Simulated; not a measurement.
## Sr₂CrO₄: an electron-density study

Space group I4/mmm; not relaxed (largest force 0.5 eV/Å); the calculation finds a residual pressure of about 5 GPa at this fixed cell; spin-polarised. Net moment 2.0 μB in the 7-atom cell of the calculation; other magnetic orders weren't tried. Effective Hubbard U: 3.7 eV on Cr d. The cell comes from a database of computed structures, not from a measurement.

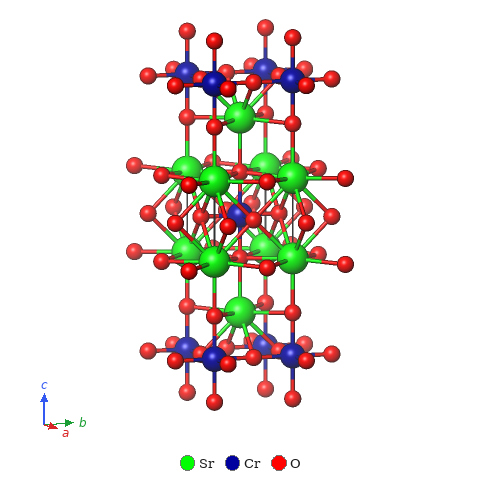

The conventional cell.

```
CELL_PARAMETERS angstrom
3.77230 0.00000 0.00000
0.00000 3.77230 0.00000
0.00000 0.00000 12.63238
ATOMIC_POSITIONS crystal
Sr 0.50000 0.50000 0.14628
Sr 0.00000 0.00000 0.64628
Sr 0.00000 0.00000 0.35372
Sr 0.50000 0.50000 0.85372
Cr 0.00000 0.00000 0.00000
Cr 0.50000 0.50000 0.50000
O 0.50000 0.50000 0.34368
O 0.00000 0.00000 0.84368
O 0.00000 0.00000 0.15632
O 0.50000 0.50000 0.65632
O 0.00000 0.50000 0.00000
O 0.50000 0.00000 0.50000
O 0.50000 0.00000 0.00000
O 0.00000 0.50000 0.50000
```

All numbers below come from an electronic-structure code, DFT PBE+U, scalar-relativistic, plane waves, PAW.

Core electrons are frozen (PAW), so the maps are meaningful between the atoms, not at the nuclei.

### 1. Bonding charge

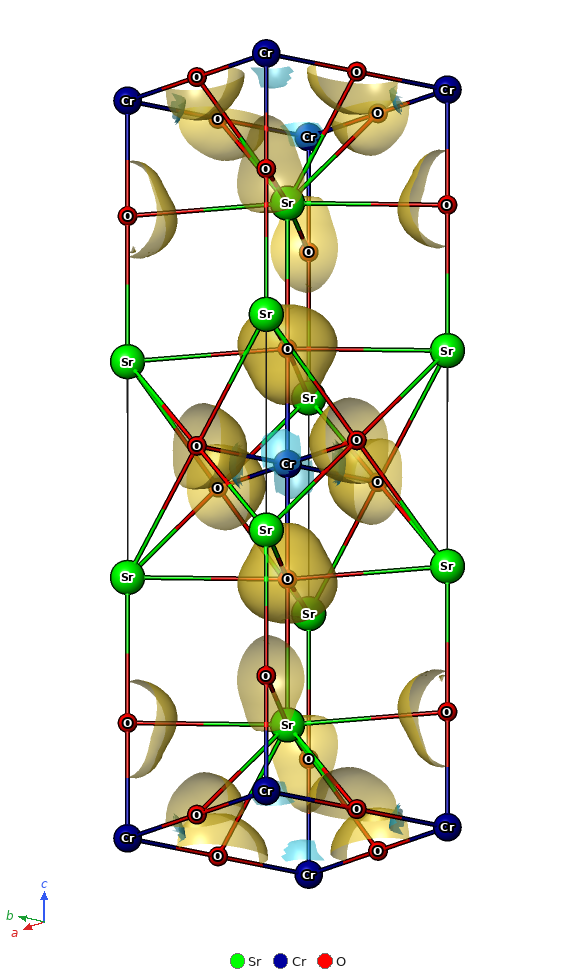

Density of the crystal less the sum of free-atom densities: yellow surfaces at +0.1 and cyan ones at −0.1 e/Å³, in the conventional cell seen at an oblique angle (the regions close to the nuclei are left out). Cores are masked to 1.0 Å (Sr), 0.9 Å (Cr) and 0.6 Å (O).

> Where does charge go when the atoms form this crystal?

Cr–O (1.89 Å): Δρ is +0.02 e/Å³ at the midpoint (close to a masked core, so read it with care).
O–Sr (2.49 Å): Δρ is +0.011 e/Å³ at the midpoint (close to a masked core, so read it with care).
Cr–Sr (3.24 Å): Δρ is −0.03 e/Å³ at the midpoint.
Over the whole cell, outside the masked cores, the largest gain lies at the edge of the masked core of O, and the largest loss lies at the edge of the masked core of Cr.
In all about 0.27 e an atom is rearranged against the free atoms.
Bader charges: Sr +1.54, Cr +1.97 and O −1.35 to −1.18 e.

### 2. States by energy

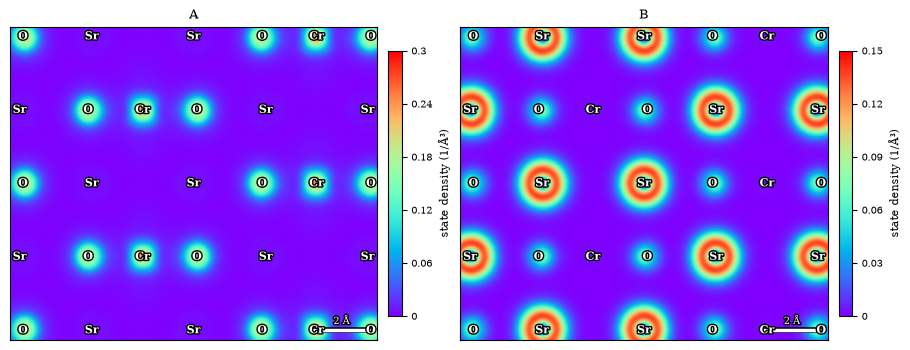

Sr₂CrO₄: densities of the states in two energy windows, on the (110) plane of the conventional cell.

> The windows, about the Fermi level, are −15.2 to −13.8 eV and −6.2 to +0.6 eV. Which panel shows which?

Panel A: −6.2 to +0.6 eV, a separate group of bands that crosses the Fermi level, mainly O 2p (80 %) and Cr 3d (15 %).
Panel B: −15.2 to −13.8 eV, a separate group of bands (semicore or deep states), mainly Sr 4p (85 %) and O 2s (10 %).
The characters are Löwdin shares on a minimal set of atomic orbitals.

### 3. Moving an atom

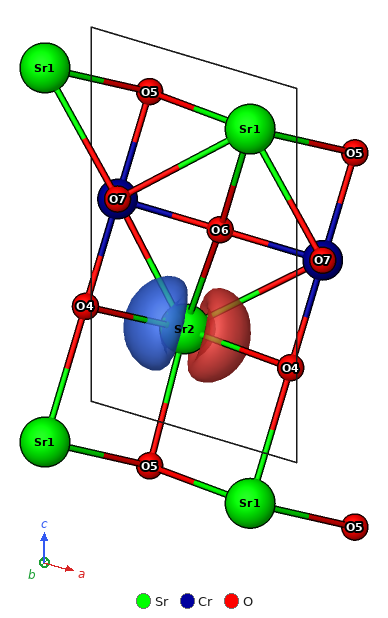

Sr₂CrO₄: one atom of the 7-atom cell (and its periodic copies) was moved a little. Density after less density before, blue at +0.15 and red at −0.15 e/Å³, seen along the b axis; cell a = 3.77 Å, b = 3.77 Å, c = 6.86 Å, α = 105.97°, β = 105.97°, γ = 90.00°. The lobes lie largely inside the PAW sphere, where the density is a smoothed one.

Not relaxed before the move (largest force component 0.5 eV/Å).

> Which atom moved, and which way?

Sr2 moved towards the blue lobe, to the left in the picture. In the run the shift was 0.10 Å roughly along [−1 0 0] in the axes of the cell drawn.

> How much does the computed force on the atom change?

The force on it changes by 0.45 eV/Å along the move, against it: a stiffness of about 4.5 eV/Å² for this sublattice shift.

### 4. Another level of theory

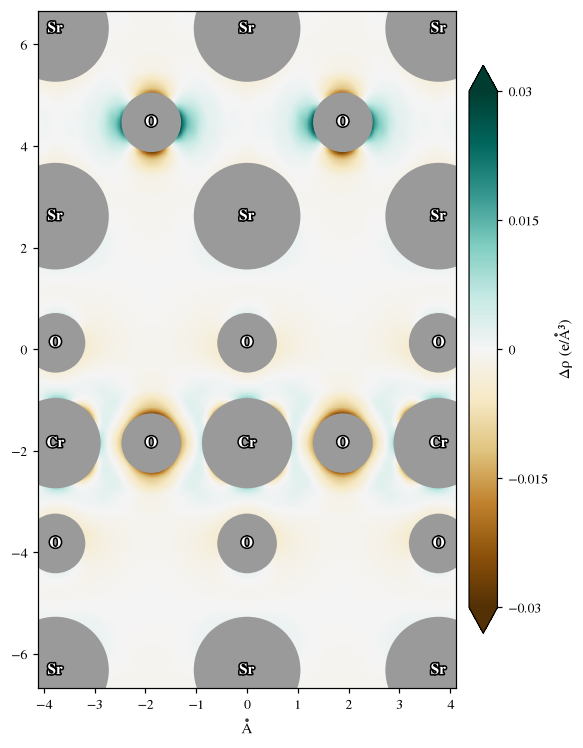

Sr₂CrO₄: difference of two self-consistent densities at the same geometry, ρ(PBE) − ρ(PBE+U), on the (010) plane of the conventional cell. Grey discs cover the cores, where the PAW densities can't be compared. Cores are masked to 1.0 Å (Sr), 0.9 Å (Cr) and 0.6 Å (O).

Both runs: unnamed code, scalar-relativistic, plane waves and PAW, same cutoff, k-points and PAW files (made with PBE). Effective U: 3.7 eV on Cr d.

> What differs between the two levels of theory?

Against PBE+U, and outside the masked cores, the largest gain lies at the edge of the masked core of Cr, and the largest loss lies at the edge of the masked core of O.
- Bader charges are Sr +1.54, Cr +1.97 and O −1.35 to −1.18 e with PBE+U and Sr +1.54, Cr +1.93 and O −1.33 to −1.18 e with PBE.
- At this volume the pressure is 5 GPa with PBE+U and 3 GPa with PBE.
- The integrated |spin density| goes from 2.7 to 2.1 μB in the cell of the calculation, and part of the map comes from this change.

Timing: 4 timed runs behind this (inputs of 7 atoms) needed 81 s to 9.1 min of wall time each, on 2 threads of Arm Neoverse N1. Launch command: `dft run input.yaml --threads 2 --pin off --max-ram 4096MiB --backend cpu --events-out ev --progress --plain --runs-dir out`. The hosts were shared, and the program was a development build.
